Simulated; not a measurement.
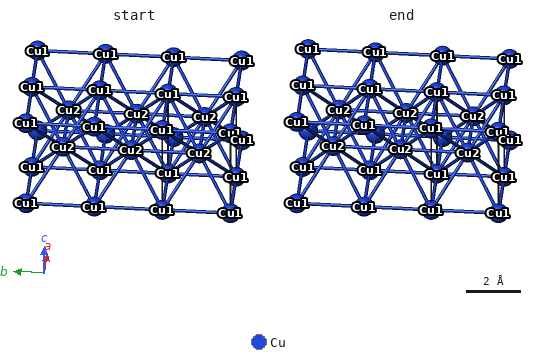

The structure of crystalline Cu (set up in Immm) before (left) and after (right) a relaxation, at one scale.

Style: ball-and-stick. Shown: the cell of the calculation, repeated 2 × 3 × 1 with one cell outlined, from a free direction.

Case: uniaxial strain along a of -4.0 %; b, c and atoms relaxed.

All numbers below come from an electronic-structure code, DFT r2SCAN, scalar-relativistic, plane waves, PAW.

The input:
```yaml
crystal:
  lattice:
    - [1.7167978709, 1.7167978709, 0.0]
    - [-1.8062144267, 1.8062144267, 0.0]
    - [0.0, 0.0, 3.6124288533]
  atoms:
    - { symbol: Cu, position: [0.0, 0.0, 0.0] }
    - { symbol: Cu, position: [0.5, 0.5, 0.5] }
basis:
  ecutwfc: 500
kpoints:
  mp_grid: { grid: [20, 20, 14] }
hamiltonian:
  xc: r2scan
scf:
  occupations: { method: gaussian, width: 0.1 }
output:
  forces: true
  stress: true
  eigenvalues: true
relax:
  adjacent_minimum: "off"
  f_tol: 0.008
  max_steps: 40
  cell: { stress_tol: 0.015, fix: [a, angles] }
```

Launched with:
```bash
dft run input.yaml --threads 1 --pin off --max-ram 2560MiB --backend cpu --events-out ev --progress --plain --runs-dir out
```

Describe what moved and what it gained.

Answer. The run was cut off at its time limit before it had confirmed the relaxation, so the last structure need not be the relaxed one. After 4 geometry steps the energy has fallen by 1.9 meV per atom. All forces vanish by symmetry, so only the cell relaxes. Pressure: 4.00 GPa at the start and 2.85 GPa at the end. The atoms keep their places relative to the cell (all moves are under 0.005 Å). Cell: a unchanged at 2.428 Å, b 2.554 → 2.520 Å (−1.3 %), c 3.612 → 3.683 Å (+2.0 %). Volume +0.6 %. Near-neighbour distances that change, for instance: Cu1–Cu1 2.554 → 2.520 Å, Cu1–Cu2 2.523 → 2.540 Å. The space group stays Immm (No. 71).

A run of the r2SCAN cell relaxation behind this (2 atoms in its input) was stopped at its time limit after 6.5 min of wall time on one thread of Arm Neoverse V2, with a peak memory of 0.77 GiB. The host was shared with other jobs. The program was a development build.
